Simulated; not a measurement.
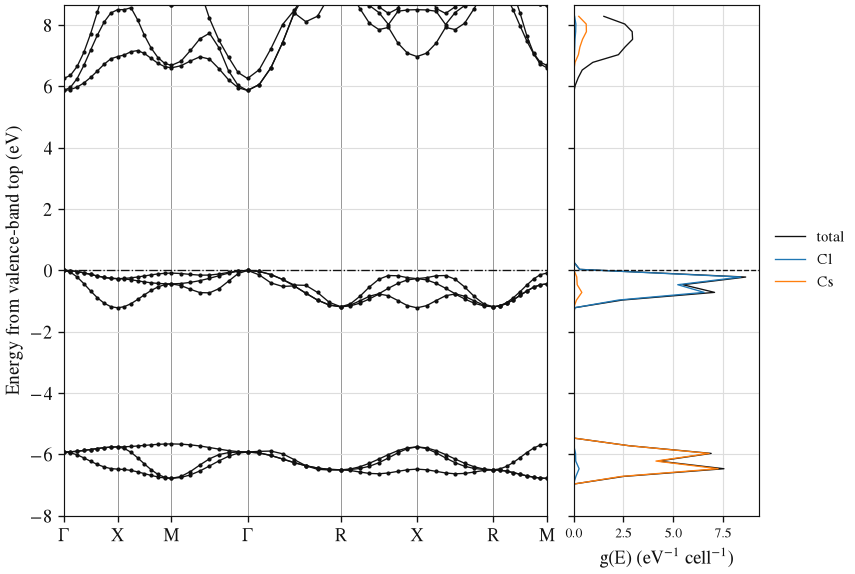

Band structure and density of states. Energies are counted from the top of the valence band. The path runs straight from each named point to the next. The partial curves are projected on Löwdin-orthogonalised atomic shells; they sum to less than the total at higher energies, where shells without a projector contribute.

The material is CsCl, space group Pm-3m, 2 atoms in the cell.

Method: DFT with r2SCAN, PAW plane waves, no spin polarisation, 6×6×6 k mesh, 500 eV cutoff, Gaussian smearing of 0.065 eV.

Metal, semiconductor or insulator, and what is the gap?

Answer. The bands leave a gap. The gap along this path is 5.87 eV and direct: both edges lie at Γ.

How wide is the upper valence band?

Answer. The upper group of valence states starts about 1.2 eV under the valence-band top, with a gap beneath it; it holds about 6 electrons a cell.

Cost: the run behind this (2 atoms in its input) needed 14 s of wall time on one thread (processor not recorded). The program was a development build.
